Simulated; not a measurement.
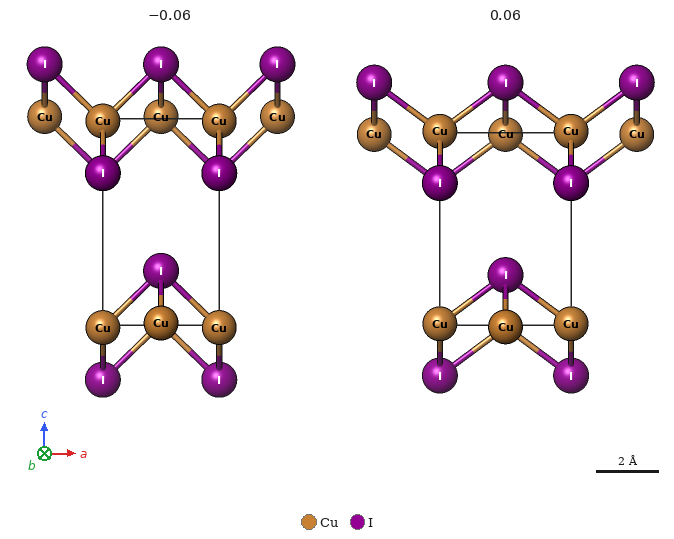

Crystalline CuI (set up in P4/nmm), under uniaxial strain along a (b, c and atoms relaxed), with energies (extrapolated to zero smearing) counted from the relaxed crystal, which is the row at zero. The picture shows the first and the last member. A ball-and-stick model of the cell of the calculation, seen along the b axis.

Computed with an electronic-structure code: DFT PBEsol, scalar-relativistic, plane waves, PAW. Settings: plane-wave cutoff 420 eV; k-point mesh 8 × 8 × 4; occupations gaussian; smearing width 0.02 eV; no spin polarisation; force threshold 0.008 eV/Å.

```json
{"strain": "−0.06", "energy (meV/atom)": "18.38", "a (Å)": "3.762", "b (Å)": "3.999", "c (Å)": "6.675", "band gap (eV)": "1.35"}
{"strain": "−0.04", "energy (meV/atom)": "7.93", "a (Å)": "3.842", "b (Å)": "3.999", "c (Å)": "6.615", "band gap (eV)": "1.43"}
{"strain": "−0.02", "energy (meV/atom)": "1.98", "a (Å)": "3.922", "b (Å)": "4.001", "c (Å)": "6.547", "band gap (eV)": "1.48"}
{"strain": "0.0", "energy (meV/atom)": "0.00", "a (Å)": "4.002", "b (Å)": "4.002", "c (Å)": "6.481", "band gap (eV)": "1.52"}
{"strain": "0.02", "energy (meV/atom)": "?", "a (Å)": "?", "b (Å)": "?", "c (Å)": "?", "band gap (eV)": "?"}
{"strain": "0.04", "energy (meV/atom)": "6.30", "a (Å)": "4.162", "b (Å)": "4.022", "c (Å)": "6.309", "band gap (eV)": "1.46"}
{"strain": "0.06", "energy (meV/atom)": "13.87", "a (Å)": "4.242", "b (Å)": "4.034", "c (Å)": "6.219", "band gap (eV)": "1.43"}
```

Estimate the missing row from the others, and compare with the calculation.

A parabola through three neighbouring rows (0.0, 0.04, 0.06) gives, with Lagrange weights, (0.3333)(0.00) + (1.0000)(6.30) + (−0.3333)(13.87) = 1.68 meV/atom. The calculation gives 1.56 meV/atom (a = 4.082 Å, b = 4.012 Å, c = 6.394 Å). The estimate is 0.12 meV/atom too high. For the gap a parabola through the rows 0.0, 0.04, 0.06 gives 1.49 eV, and the calculation 1.49 eV (semilocal gaps, lower than measured ones as a rule). From the first member to the last: Cu–I 2.625 → 2.640 Å, Cu–I 2.616 → 2.621 Å.

The whole series:

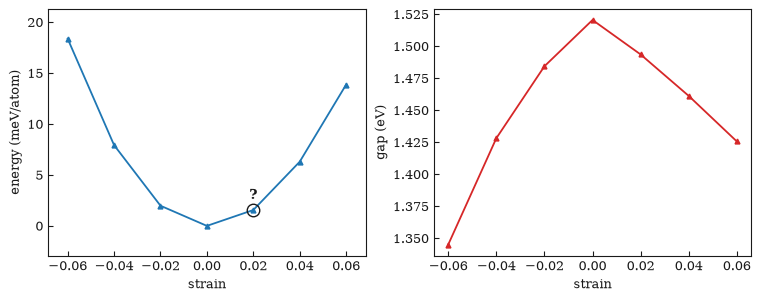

Wall time of the runs with 4 atoms in the input, where recorded: PBEsol single point, 6 s; PBEsol cell relaxation (6 runs), 71 to 93 s each. They ran on one thread of Intel Xeon 6975P-C (Granite Rapids). Launch command: `dft run input.yaml --threads 1 --pin off --max-ram 2560MiB --backend cpu --events-out ev --progress --plain --runs-dir out`. Each time covers all that its run computed. The hosts were shared with other jobs. The program was a development build.
